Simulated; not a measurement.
# Run report: Ga₆N₆F, single-point calculation (part 2 of 2)

The same run, continued: Ga₆N₆F (slab, 26 atoms in the cell); DFT PBE+D3(BJ), scalar-relativistic, plane waves, PAW, no spin polarisation; cutoff 420 eV, 3×3×1 k-mesh, Gaussian smearing of 0.05 eV. The structure derives from an entry of the Crystallography Open Database. It belongs to a series of runs on one base structure; here: the whole at its places in the relaxed adsorbed structure.

**Output, continued**
```
  k-point 2: bands = ["-25.0913", "-22.1689", "-16.6756", "-16.4177", "-16.4078", "-16.2724", "-16.1695", "-16.0664", "-16.0244", "-15.9827", "-15.8471", "-15.6680", "-15.2907", "-15.2533", "-14.9644", "-14.9374", "-14.8385", "-14.8375", "-14.7954", "-14.7787", "-14.7462", "-14.7231", "-14.7203", "-14.6786", "-14.6431", "-14.5900", "-14.5569", "-14.5386", "-14.5182", "-14.4941", "-14.4901", "-14.4808", "-14.4638", "-14.4265", "-14.4077", "-14.3939", "-14.3907", "-14.3706", "-14.3646", "-14.3482", "-14.3348", "-14.3161", "-14.3042", "-14.2956", "-14.2900", "-14.2737", "-14.2387", "-14.2082", "-14.1987", "-14.1874", "-14.1708", "-14.1455", "-14.1329", "-14.1113", "-14.0984", "-14.0853", "-14.0669", "-14.0128", "-13.8879", "-13.7905", "-13.7666", "-13.7335", "-13.7148", "-13.6918", "-13.6706", "-13.4212", "-13.1005", "-12.7890", "-12.6618", "-12.5059", "-12.3865", "-12.1621", "-11.9470", "-11.8822", "-7.6632", "-7.5430", "-7.2416", "-7.0850", "-6.9126", "-6.7879", "-6.4858", "-6.2056", "-5.9890", "-5.9257", "-5.7767", "-5.4879", "-5.2562", "-5.2312", "-5.0280", "-4.5963", "-4.5386", "-4.4866", "-4.2622", "-4.1055", "-4.0025", "-3.7389", "-3.6074", "-3.5192", "-3.2270", "-3.1031", "-2.8959", "-2.7590", "-2.6090", "-2.6049", "-2.5576", "-2.3576", "-2.2551", "-2.0921", "-1.8764", "-1.7878", "-1.5171", "-1.4517", "-1.1832", "-0.9589", "-0.8190", "0.7615", "1.1829", "2.1284", "2.9574", "3.3100", "4.0464", "4.3357", "4.5739", "4.6105", "4.8882", "5.0030", "5.0528", "5.3988", "5.5277", "5.7277", "5.8055", "5.8594", "5.9963", "6.0337", "6.2727", "6.4266", "6.5518", "6.7243", "6.9425", "7.1907", "7.2665"]
  k-point 4: bands = ["-25.0852", "-22.1782", "-16.4938", "-16.3415", "-16.3310", "-16.2062", "-16.1300", "-16.0596", "-16.0369", "-15.9808", "-15.8399", "-15.6649", "-15.2322", "-15.2105", "-14.9646", "-14.9380", "-14.8442", "-14.8370", "-14.7938", "-14.7789", "-14.7477", "-14.7412", "-14.7167", "-14.6799", "-14.6343", "-14.5634", "-14.5485", "-14.5280", "-14.5232", "-14.5012", "-14.4934", "-14.4720", "-14.4530", "-14.4390", "-14.4227", "-14.3984", "-14.3839", "-14.3741", "-14.3582", "-14.3522", "-14.3416", "-14.3332", "-14.3270", "-14.3003", "-14.2751", "-14.2552", "-14.2428", "-14.2210", "-14.1974", "-14.1777", "-14.1485", "-14.1345", "-14.1142", "-14.1044", "-14.0788", "-14.0675", "-14.0406", "-13.9509", "-13.8559", "-13.7507", "-13.7278", "-13.7150", "-13.6988", "-13.6681", "-13.6174", "-13.3948", "-13.2638", "-13.0418", "-13.0097", "-12.8667", "-12.7351", "-12.4855", "-12.2726", "-12.0282", "-7.7594", "-7.3600", "-7.1814", "-7.0190", "-6.8442", "-6.5584", "-6.5010", "-6.2494", "-6.0919", "-5.9980", "-5.7301", "-5.3419", "-5.1627", "-4.8291", "-4.7021", "-4.2927", "-4.1419", "-4.0222", "-3.9597", "-3.7252", "-3.5886", "-3.5516", "-3.4299", "-3.2516", "-3.1795", "-3.1628", "-2.9343", "-2.8667", "-2.7931", "-2.6673", "-2.3872", "-2.3479", "-2.2598", "-2.1858", "-2.0798", "-1.9409", "-1.8034", "-1.6234", "-1.2106", "-0.8290", "-0.8222", "1.0102", "1.1802", "2.4670", "2.9088", "3.5785", "3.9806", "4.1035", "4.3630", "4.4414", "4.8326", "4.9996", "5.0721", "5.2243", "5.4024", "5.6754", "5.8020", "5.8590", "6.0733", "6.1923", "6.3589", "6.4637", "6.5110", "6.6235", "6.9023", "6.9475", "7.0834"]
```

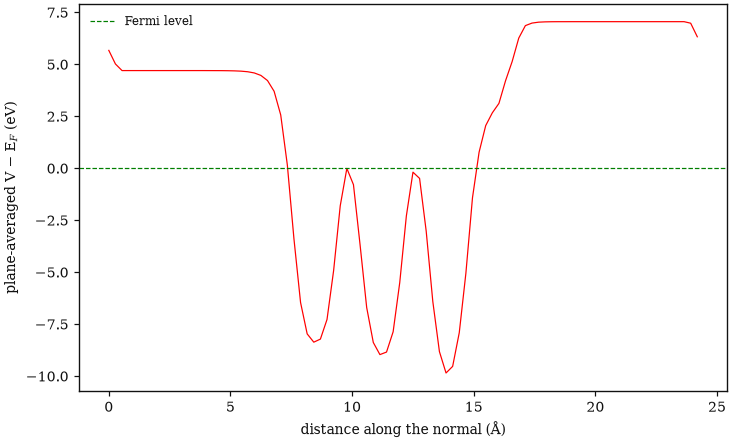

Fig. 1: Plane average of the electrostatic potential energy of an electron across the cell, from the Fermi level. The vacuum level lies 7.06 eV above the Fermi level on the upper side and 4.70 eV on the lower.

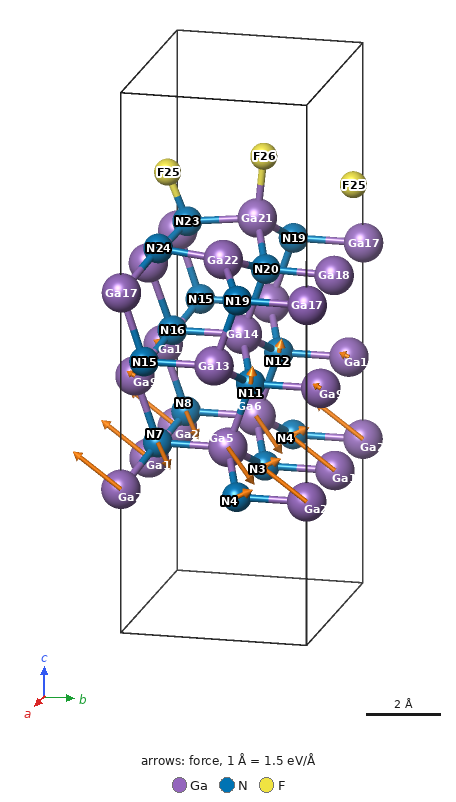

Fig. 2: Forces on the atoms as orange arrows (ball-and-stick view of the cell of the calculation, with the vacuum cut short, seen slightly off an axis; atoms are numbered from 1 in the order of the input); the smallest are left out. The largest act on Ga1, Ga2 (2.50 eV/Å); Ga6 (1.90 eV/Å); Ga5 (1.89 eV/Å); N8 (1.27 eV/Å), among others. The geometry is not a stationary point of this energy.

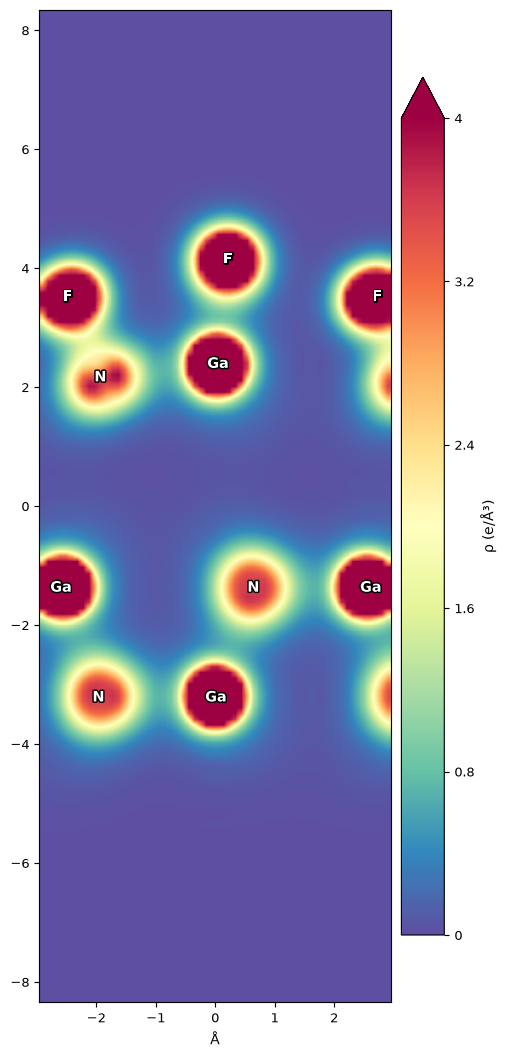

Fig. 3: Valence charge density (pseudo) on the (100) plane of the calculation cell, a cut from vacuum to vacuum. The section cuts through Ga, N and F sites. N–F (1.46 Å): the density is about 1.8 e/Å³ at the midpoint. Ga–F (1.77 Å): ρ at the midpoint is about 0.9 e/Å³. Ga–N (1.96 Å): ρ at the midpoint is about 0.72 e/Å³. Ga–N (1.98 Å): the density is about 0.73 e/Å³ at the midpoint. The density dies away to nearly zero in the vacuum. The plotted fields are those of the smooth pseudo-waves, so they aren't physical inside the PAW spheres.

The run was set up as follows.

**The input**
```yaml
crystal:
  lattice:
    - [6.3931260411, 0.0, 0.0]
    - [0.0, 5.20857103, 0.0]
    - [0.0, 0.0, 24.4593778214]
  atoms:
    - { symbol: Ga, position: [0.5, 0.0008110332, 0.3270729148] }
    - { symbol: Ga, position: [0.0, 0.0008110332, 0.3270729148] }
    - { symbol: "N", position: [0.5, 0.6241889668, 0.3270729148] }
    - { symbol: "N", position: [0.0, 0.6241889668, 0.3270729148] }
    - { symbol: Ga, position: [0.75, 0.5008110332, 0.364799478] }
    - { symbol: Ga, position: [0.25, 0.5008110332, 0.364799478] }
    - { symbol: "N", position: [0.75, 0.1241889668, 0.364799478] }
    - { symbol: "N", position: [0.25, 0.1241889668, 0.364799478] }
    - { symbol: Ga, position: [0.75, 0.0008110332, 0.4402526041] }
    - { symbol: Ga, position: [0.25, 0.0008110332, 0.4402526041] }
    - { symbol: "N", position: [0.75, 0.6241889668, 0.4402526041] }
    - { symbol: "N", position: [0.25, 0.6241889668, 0.4402526041] }
    - { symbol: Ga, position: [0.0015107736, 0.5025320015, 0.4773342176] }
    - { symbol: Ga, position: [0.4984888822, 0.5025364773, 0.4773365656] }
    - { symbol: "N", position: [0.0010424357, 0.1255760524, 0.4766952011] }
    - { symbol: "N", position: [0.4989490581, 0.1255777174, 0.4766944404] }
    - { symbol: Ga, position: [-0.0111185166, 0.0002765059, 0.5536403683] }
    - { symbol: Ga, position: [0.5109701098, 0.0002826993, 0.5536428974] }
    - { symbol: "N", position: [0.0021725325, 0.6274989887, 0.5547395827] }
    - { symbol: "N", position: [0.4977199308, 0.6275030379, 0.5547491171] }
    - { symbol: Ga, position: [0.2499197488, 0.5075360384, 0.5940931419] }
    - { symbol: Ga, position: [0.7499455244, 0.4759010352, 0.5817669332] }
    - { symbol: "N", position: [0.2499347401, 0.1302990634, 0.5848139449] }
    - { symbol: "N", position: [0.7499277524, 0.1261277515, 0.5894816419] }
    - { symbol: F, position: [0.2499462211, 0.0246497176, 0.6400963131] }
    - { symbol: F, position: [0.2498388845, -0.4576041703, 0.6659655235] }
basis:
  ecutwfc: 420
kpoints:
  mp_grid: { grid: [3, 3, 1] }
hamiltonian:
  xc: pbe
  dispersion: d3bj
scf:
  occupations: { method: gaussian, width: 0.05 }
output:
  forces: true
  eigenvalues: true
  write_density: true
  volumetric_format: npy
efield:
  axis: 3
  dipole_correction: true
  ramp_width: 0.04
```

Launch command:
```bash
dft run input.yaml --threads 4 --pin off --max-ram 10240MiB --backend cpu --events-out ev --progress --plain --runs-dir out
```

**Summary**

```json
{"quantity": "outcome", "value": "converged"}
{"quantity": "electrons treated", "value": "230"}
{"quantity": "free energy", "value": "−51627.7686 eV"}
{"quantity": "vacuum level above the Fermi level, top face", "value": "7.06 eV"}
{"quantity": "vacuum level above the Fermi level, bottom face", "value": "4.70 eV"}
{"quantity": "Fermi energy", "value": "−0.208 eV"}
{"quantity": "gap on the k-point mesh", "value": "0.74 eV"}
{"quantity": "work function (upper face)", "value": "7.06 eV"}
{"quantity": "largest force (length of the vector)", "value": "2.504 eV/Å"}
{"quantity": "hardware", "value": "4 threads of Arm Neoverse V1, 24 GiB of memory available, shared host"}
{"quantity": "wall time", "value": "32 s (CPU time 2.1 min)"}
{"quantity": "peak memory", "value": "2.4 GiB"}
```
